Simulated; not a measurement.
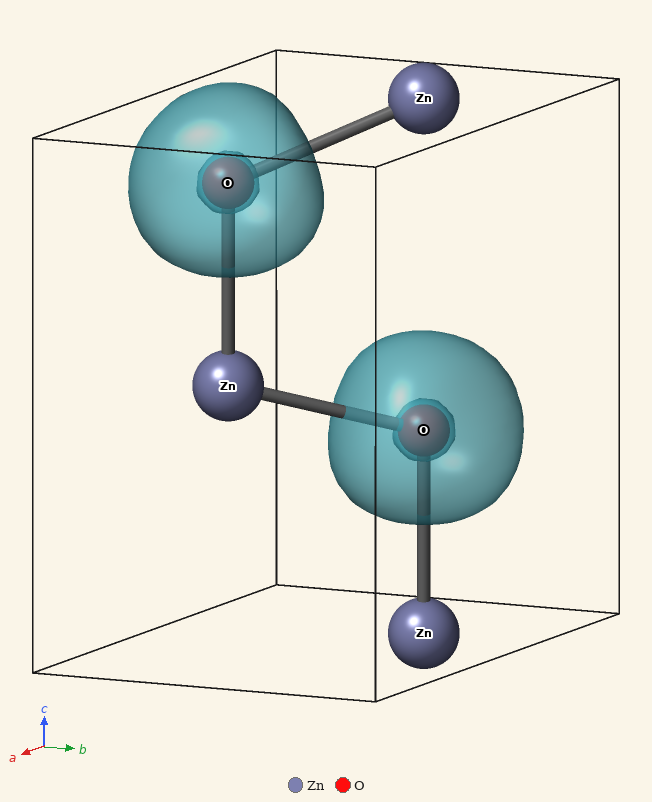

The picture shows: ZnO. Isosurface of the electron localisation function at 0.6 (cyan), seen at an oblique angle. Core shells and regions of very low density are left out. Sticks mark near contacts.

Space group P6₃mc; a structure from a database of computed crystals, not necessarily the ambient phase.

All numbers below come from DFT PBE, scalar-relativistic, plane waves, PAW.

In a PAW calculation such maps are meaningful between the atoms, not at the nuclei.

> What do the ELF domains correspond to?

At this value the surface marks out two regions wrapped around O (the valence shell of each), counted in one cell of 4 atoms. Regions shared between cells count once. Profiles from the grid: Zn–O (2.00 Å): the ELF peaks at about 0.85 in the valence shell of O, 0.6 Å from its nucleus, and is about 0.25 at the midpoint: no localised pair shows between them.

Timing: a run of the PBE cell relaxation behind this (4 atoms in its input) took 13 s (wall time) on 4 threads of Arm Neoverse V1, with a peak memory of 0.41 GiB. The host was shared, so the time is rough. The program was a development build.
